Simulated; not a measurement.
Single-point calculation of Co4NiSi8 (part 2 of 2)

Co4NiSi8 (slab, 13 atoms in the cell); DFT PBEsol, scalar-relativistic, plane waves, PAW, spin-polarised; cutoff 420 eV, 8×6×1 k-mesh, Gaussian smearing of 0.1 eV, collinear spins. The structure derives from an entry of the Crystallography Open Database. It belongs to a series of runs on one base structure; here: Ni lifted by +1.20 A from its best place.

Geometry of the input (Å; fractional positions):
```
3.7565  0.0000  0.0000
0.0000  5.3125  0.0000
0.0000  0.0000  24.6348
Co 0.5000  0.5000  0.3450
Si 0.0000  0.7500  0.3450
Si 0.0000  0.2500  0.3450
Co 0.0000  0.0000  0.4213
Si 0.5000  0.2500  0.4213
Si 0.5000  0.7500  0.4213
Co 0.5000  0.5000  0.4969
Si 0.0000  0.7520  0.4985
Si 0.0000  0.2480  0.4985
Co 0.0000  0.0000  0.5745
Si 0.5000  0.2493  0.5718
Si 0.5000  0.7507  0.5718
Ni 0.0000  0.5000  0.6227
```

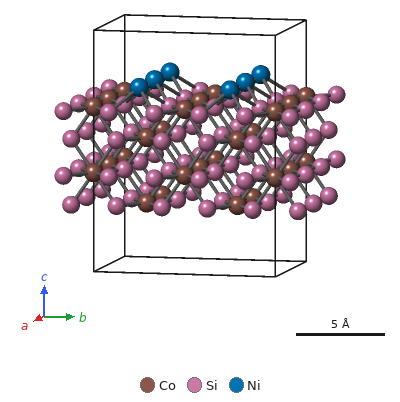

Fig. 1: The structure (ball-and-stick view of the 2 × 2 repeat of the cell, with the vacuum cut short, seen slightly off an axis; bonded neighbours outside the cell are drawn too). An atom can appear more than once, as a periodic image.

## Output, continued
```
--- Per-component energies (eV) ---
  E_band       = -2851.779441
  E_kinetic    = 2462.032491
  E_local      = -133076.008606  (includes V_loc(G=0)·N_el)
  E_nonlocal   = 2670.323548
  E_hartree    = 64466.943269
  E_xc         = -1162.320300
  E_vxc        = -1314.666751  (∫ρ·V_xc dr)
  E_paw        = -11533.788292  (= ΣΔE_a)
  E_vpaw       = -2527.318564  (= ΣTr[D̂ρ^β])
  E_aug_tail   = 0.000815  (compensation charges beyond the density's cutoff)
  E_efield     = 0.000304  (sawtooth field / dipole correction)
  E_vefield    = -0.016450  (∫n·V_field dr)
  E_ewald      = 45021.224936
  E_core_change = 1.203451  (= ΣΔE_core)
  E_smearing   = -0.040794  (= −TS)
  E_closure    = 0.000000  (closes the sum)
  Σ components = -31150.429179   (vs F -31150.429179, Δ=0.00e0)
--- Forces (eV/Å), atoms counted from 1 ---
  atom   1  Co    -0.00000000     0.00000000    -0.10105446
  atom   2  Si     0.00000000     0.04444511     0.29965544
  atom   3  Si     0.00000000    -0.04444511     0.29965544
  atom   4  Co     0.00000000     0.00000000     0.10519066
  atom   5  Si    -0.00000000     0.05744216    -0.33929868
  atom   6  Si    -0.00000000    -0.05744216    -0.33929868
  atom   7  Co    -0.00000000     0.00000000    -0.33529628
  atom   8  Si    -0.00000000    -0.01563594    -0.10734538
  atom   9  Si    -0.00000000     0.01563594    -0.10734538
  atom  10  Co     0.00000000     0.00000000     0.38913506
  atom  11  Si     0.00000000     0.72976899     0.97424499
  atom  12  Si     0.00000000    -0.72976899     0.97424499
  atom  13  Ni    -0.00000000     0.00000000    -1.71250508
  max |Σ_I F_I| component: 1.74e-5 eV/Å
--- Stress (GPa, compression-positive) ---
       -3.089546      -0.000000      -0.000000
       -0.000000      -3.041604      -0.000000
       -0.000000      -0.000000      -0.577510
  P = ⅓ Tr σ = -2.2362 GPa (-22.362 kbar)
--- Band table (eV; the first three rows and the last of 40) ---
  k-point 0 ↑: bands = ["-100.8470", "-93.3242", "-93.2582", "-93.0563", "-93.0518", "-61.5383", "-61.5268", "-61.1860", "-56.8185", "-56.7848", "-56.7659", "-56.7480", "-56.7092", "-56.6855", "-56.5857", "-56.5660", "-56.5545", "-56.5525", "-56.4225", "-56.4004", "-11.6329", "-10.2346", "-8.0522", "-7.5279", "-6.3756", "-6.0158", "-5.6993", "-4.5513", "-4.5276", "-3.2999", "-2.9131", "-2.7323", "-2.4861", "-2.3434", "-2.0444", "-2.0428", "-1.8048", "-1.7729", "-1.3114", "-1.1821", "-1.1556", "-1.1254", "-0.9019", "-0.7420", "-0.6279", "-0.6231", "-0.2797", "-0.1605", "0.0176", "0.0766", "0.1195", "0.1747", "0.1992", "0.3431", "0.5328", "0.6250", "0.8366", "1.0434", "1.5303", "2.5136", "2.8212", "3.1119", "3.5510", "3.8464", "3.8896", "4.2412", "4.4055", "4.8498", "4.8640", "5.1632", "5.3864", "5.4302", "6.0017"]
  k-point 1 ↑: bands = ["-100.8470", "-93.3242", "-93.2582", "-93.0563", "-93.0518", "-61.5383", "-61.5268", "-61.1860", "-56.8185", "-56.7848", "-56.7659", "-56.7480", "-56.7092", "-56.6855", "-56.5857", "-56.5660", "-56.5545", "-56.5525", "-56.4225", "-56.4004", "-11.4911", "-10.0994", "-8.3199", "-7.9480", "-7.0425", "-5.8570", "-5.1329", "-4.7692", "-3.8659", "-3.3363", "-2.9467", "-2.7454", "-2.4516", "-2.4455", "-2.1458", "-1.9522", "-1.8611", "-1.5564", "-1.2512", "-1.1234", "-0.9827", "-0.9690", "-0.8129", "-0.6811", "-0.5856", "-0.4671", "-0.2808", "-0.1967", "-0.1303", "-0.0207", "0.2254", "0.2645", "0.3517", "0.3711", "0.5626", "0.6176", "1.0011", "1.0744", "1.3843", "2.3818", "3.0135", "3.2182", "3.3341", "3.3548", "3.5651", "3.6881", "4.0440", "4.8696", "4.9527", "5.3651", "5.5265", "5.6615", "5.8216"]
  k-point 2 ↑: bands = ["-100.8470", "-93.3242", "-93.2582", "-93.0564", "-93.0518", "-61.5383", "-61.5268", "-61.1860", "-56.8185", "-56.7848", "-56.7659", "-56.7480", "-56.7092", "-56.6855", "-56.5857", "-56.5660", "-56.5545", "-56.5525", "-56.4225", "-56.4004", "-11.0689", "-9.7010", "-9.4314", "-8.2005", "-7.4424", "-6.0392", "-5.4909", "-4.1908", "-3.3355", "-2.8941", "-2.7677", "-2.6460", "-2.6009", "-2.3350", "-2.2792", "-1.9617", "-1.7285", "-1.3846", "-1.1750", "-0.9459", "-0.7879", "-0.7782", "-0.5884", "-0.5691", "-0.3796", "-0.3155", "-0.2788", "-0.2614", "-0.1338", "-0.0115", "0.2505", "0.3647", "0.4631", "0.4821", "0.6984", "0.7795", "1.1267", "1.1346", "1.5286", "2.0255", "2.1918", "2.4222", "3.0210", "3.1703", "3.6073", "3.8268", "4.2313", "4.6947", "4.6982", "4.9583", "5.2115", "5.5341", "5.5726"]
  k-point 19 ↓: bands = ["-100.5470", "-93.3171", "-93.2516", "-93.0579", "-93.0486", "-61.3080", "-61.1984", "-60.8639", "-56.8081", "-56.7839", "-56.7594", "-56.7396", "-56.7021", "-56.6810", "-56.5813", "-56.5610", "-56.5603", "-56.5588", "-56.4294", "-56.3879", "-8.2706", "-8.2676", "-7.8096", "-7.8013", "-7.1505", "-6.9727", "-6.9121", "-6.8514", "-4.1533", "-3.9007", "-3.8603", "-3.7993", "-2.3191", "-2.2704", "-2.2627", "-2.1168", "-1.4413", "-1.4221", "-1.2239", "-1.1718", "-1.1539", "-0.8865", "-0.7350", "-0.6403", "-0.5646", "-0.5387", "-0.4173", "-0.3281", "-0.1519", "-0.0164", "-0.0107", "0.1766", "0.4761", "0.5284", "0.5304", "0.6517", "0.6852", "0.7473", "0.7908", "0.9828", "1.0225", "2.2110", "2.7204", "3.2520", "3.5810", "3.7809", "4.6258", "4.6266", "4.8956", "4.9324", "5.0672", "5.1950", "5.2682"]
--- Löwdin populations: 13 sites ---
  site symbol       q [e]    m [muB]
     0     Co     16.6722    -0.0049
     1     Si      4.0464     0.0017
     2     Si      4.0464     0.0017
     3     Co     16.7343     0.0056
     4     Si      3.9295     0.0011
     5     Si      3.9295     0.0011
     6     Co     16.7327     0.0054
     7     Si      3.9132     0.0011
     8     Si      3.9132     0.0011
     9     Co     16.6965     0.0091
    10     Si      4.1520     0.0176
    11     Si      4.1520     0.0176
    12     Ni     17.5838     0.2666
  spilling = 0.012695 (of n_electrons = 118.000000)
```

## File populations.tsv
```
# site	symbol	l	j	q_up	q_dn
# orbitals = lowdin
# n_electrons = 118.000000
# spilling = 0.012695
0	Co	0_3S	-	0.985217	0.985212
0	Co	0_4S	-	0.289050	0.288875
0	Co	1_3P	-	2.994931	2.994914
0	Co	2_3D	-	4.064480	4.069548
1	Si	0_3S	-	0.698570	0.698752
1	Si	1_3P	-	1.325495	1.323579
2	Si	0_3S	-	0.698570	0.698752
2	Si	1_3P	-	1.325495	1.323579
3	Co	0_3S	-	0.980672	0.980675
3	Co	0_4S	-	0.295026	0.294998
3	Co	1_3P	-	2.996007	2.996005
3	Co	2_3D	-	4.098279	4.092668
4	Si	0_3S	-	0.608963	0.609297
4	Si	1_3P	-	1.356345	1.354941
5	Si	0_3S	-	0.608963	0.609297
5	Si	1_3P	-	1.356345	1.354941
6	Co	0_3S	-	0.980210	0.980215
6	Co	0_4S	-	0.295689	0.296108
6	Co	1_3P	-	2.996305	2.996215
6	Co	2_3D	-	4.096848	4.091102
7	Si	0_3S	-	0.606124	0.606417
7	Si	1_3P	-	1.351049	1.349608
8	Si	0_3S	-	0.606124	0.606417
8	Si	1_3P	-	1.351049	1.349608
9	Co	0_3S	-	0.985410	0.985419
9	Co	0_4S	-	0.286688	0.285470
9	Co	1_3P	-	2.995334	2.995170
9	Co	2_3D	-	4.085359	4.077667
10	Si	0_3S	-	0.661143	0.659303
10	Si	1_3P	-	1.423704	1.407894
11	Si	0_3S	-	0.661143	0.659303
11	Si	1_3P	-	1.423704	1.407894
12	Ni	0_3S	-	0.998235	0.998258
12	Ni	0_4S	-	0.317915	0.312875
12	Ni	1_3P	-	2.998123	2.997976
12	Ni	2_3D	-	4.610936	4.349520
```

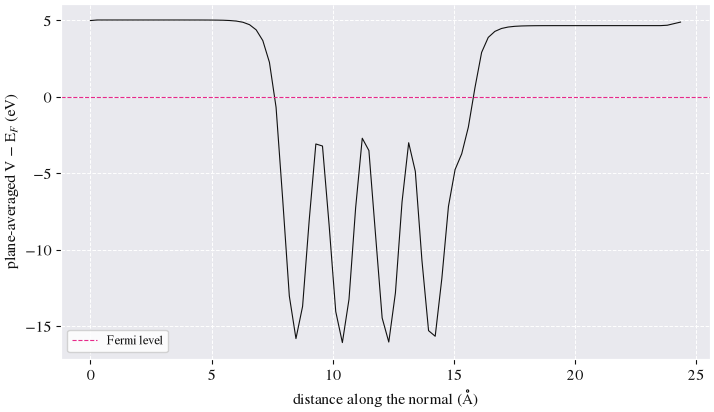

Fig. 2: Plane average of the electrostatic potential energy of an electron across the cell, from the Fermi level. The vacuum level lies 4.66 eV above the Fermi level on the upper side and 5.03 eV on the lower.

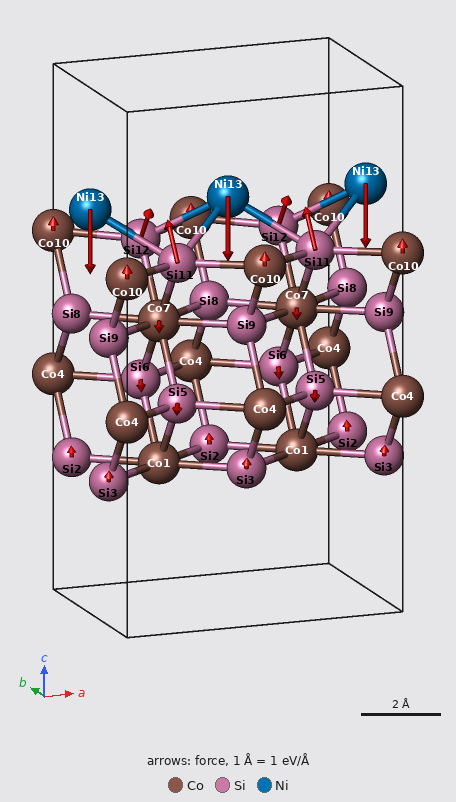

Fig. 3: Forces on the atoms as red arrows (ball-and-stick view of the 2 × 1 repeat of the cell, with the vacuum cut short, seen slightly off an axis; atoms are numbered from 1 in the order of the input); the smallest are left out. The largest act on Ni13 (1.71 eV/Å); Si11, Si12 (1.22 eV/Å). The geometry is not a stationary point of this energy.

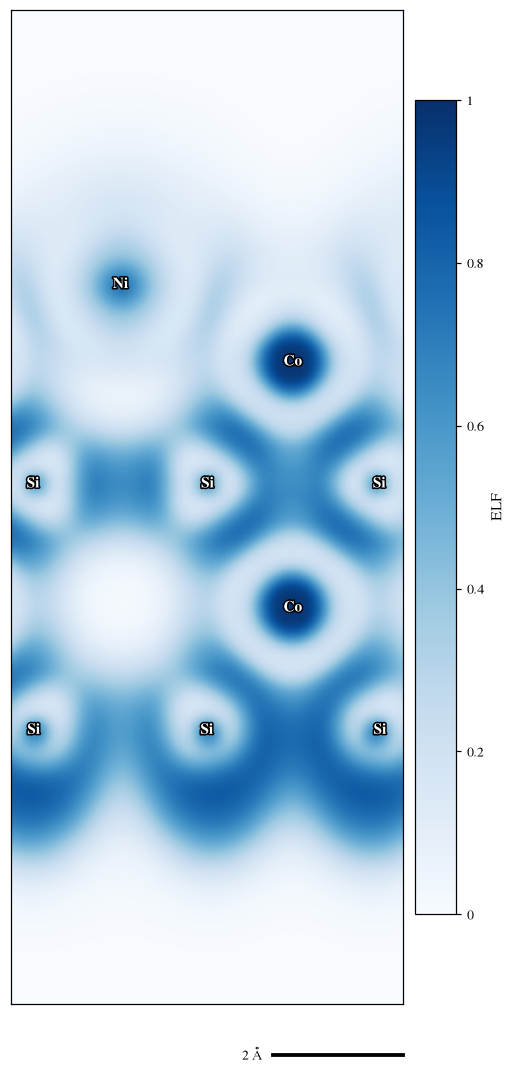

Fig. 4: Electron localisation function on the (100) plane of the calculation cell, a cut from vacuum to vacuum. Atoms in the plane: Si, Co and Ni. Co–Si (2.30 Å): the ELF is about 0.50 at the midpoint. The strong features right at Co and Ni lie inside the PAW spheres (semicore, d or f shells) and say nothing about bonding. The plotted fields are those of the smooth pseudo-waves, so they aren't physical inside the PAW spheres.

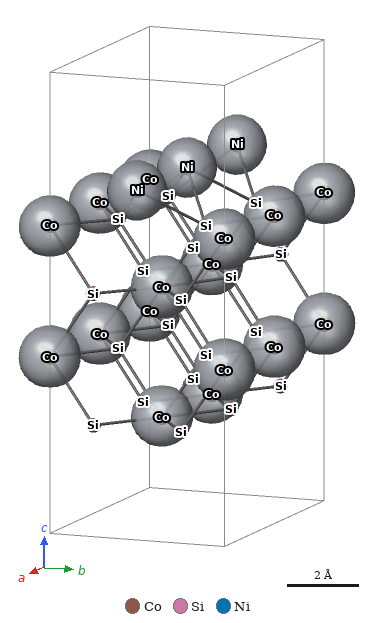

Fig. 5: Isosurface of the valence pseudo-density at 0.8 e/Å³ (grey), seen slightly off an axis. Sticks mark near contacts. At this value the density breaks into separate islands; it holds about 60 % of the electrons treated as valence (semicore included). It is pinched off along the Co–Si (2.28 Å) and Si–Ni (2.62 Å) contacts. On the grid the lowest density along these lines, outside the cores, is 0.5 e/Å³ (Co–Si, 2.28 Å) and 0.29 e/Å³ (Si–Ni, 2.62 Å).

## Key numbers

| quantity | value |
| --- | --- |
| outcome | converged |
| electrons treated | 118 |
| free energy | −31150.4292 eV |
| work function, top face | 4.66 eV |
| work function, bottom face | 5.03 eV |
| Fermi energy | 1.189 eV |
| gap on the k-point mesh | none (metallic) |
| net moment of the cell | 0.33 μB |
| integrated absolute moment | 0.37 μB |
| work function (upper face) | 4.66 eV |
| largest force (length of the vector) | 1.713 eV/Å |
| wall time | 81 s (CPU time 5.3 min) |
| peak memory | 1.8 GiB |

Warnings of the run: the exchange-correlation potential is rough where the density is thin.

Hardware used: 4 threads of Arm Neoverse V2. The host was shared with other jobs. The program was a development build.
